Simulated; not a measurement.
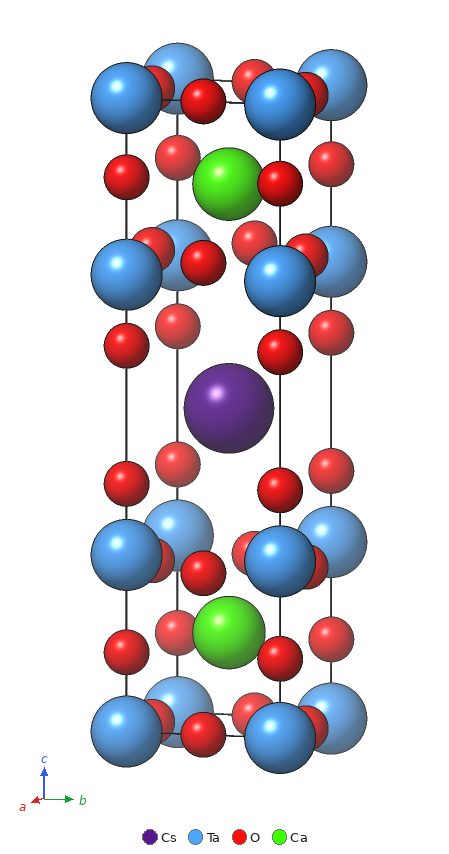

View slightly off an axis, drawn as a spheres-only model. Thin lines show the simulation cell, with boundary atoms drawn in all their periodic places.

```
CELL_PARAMETERS angstrom
3.86590 0.00000 0.00000
0.00000 3.86590 0.00000
0.00000 0.00000 15.25380
ATOMIC_POSITIONS crystal
Cs 0.50000 0.50000 0.50000
Ta 0.00000 0.00000 0.00000
Ta 0.00000 0.00000 0.27880
Ta 0.00000 0.00000 0.72120
O 0.00000 0.50000 0.25500
O 0.50000 0.00000 0.25500
O 0.00000 0.50000 0.74500
O 0.50000 0.00000 0.74500
O 0.00000 0.00000 0.12500
O 0.00000 0.00000 0.87500
O 0.00000 0.00000 0.39100
O 0.00000 0.00000 0.60900
Ca 0.50000 0.50000 0.14600
Ca 0.50000 0.50000 0.85400
O 0.00000 0.50000 0.00000
O 0.50000 0.00000 0.00000
```

Setup: DFT, PAW plane waves, r2SCAN; wavefunction cutoff 500 eV, k-point mesh 7×7×2, Fermi-Dirac smearing of 0.01 eV, no spin polarisation.

### State the Bader charges by element.

Cs +0.90 e; Ca +1.65 e; Ta +2.97 to +3.04 e; O -1.39 to -1.15 e. The transfer is large, as in an ionic solid.

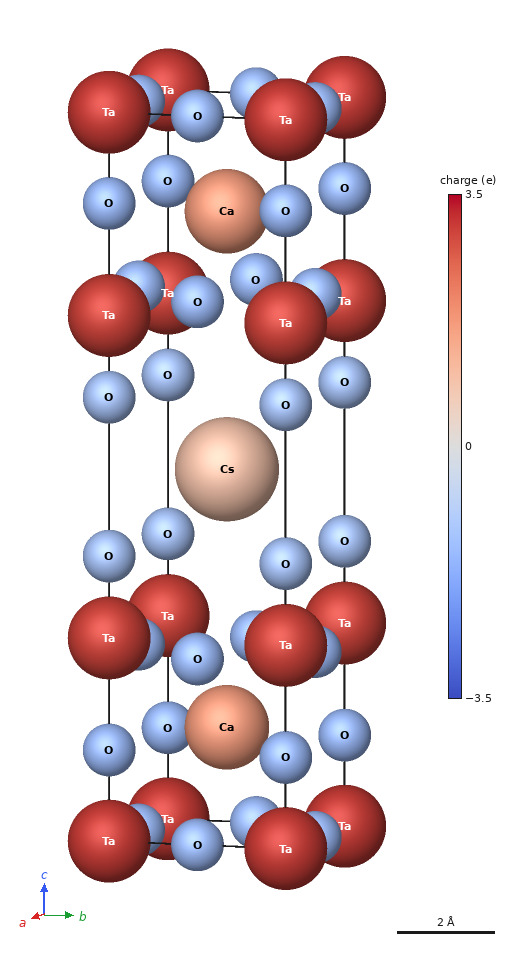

The atoms coloured by those charges.

Provenance: a structure as deposited in the Crystallography Open Database; not relaxed. The program was used for an electronic-structure calculation on it.

At this level of theory the cell isn't at rest (compressed, at 8 GPa and force components up to 3.4 eV/Å), so its distances can differ from those at equilibrium, the more so the softer the solid.

Timing: the run behind this (16 atoms in its input) took 3.6 min (wall time) on one thread (processor not recorded). The program was a development build.
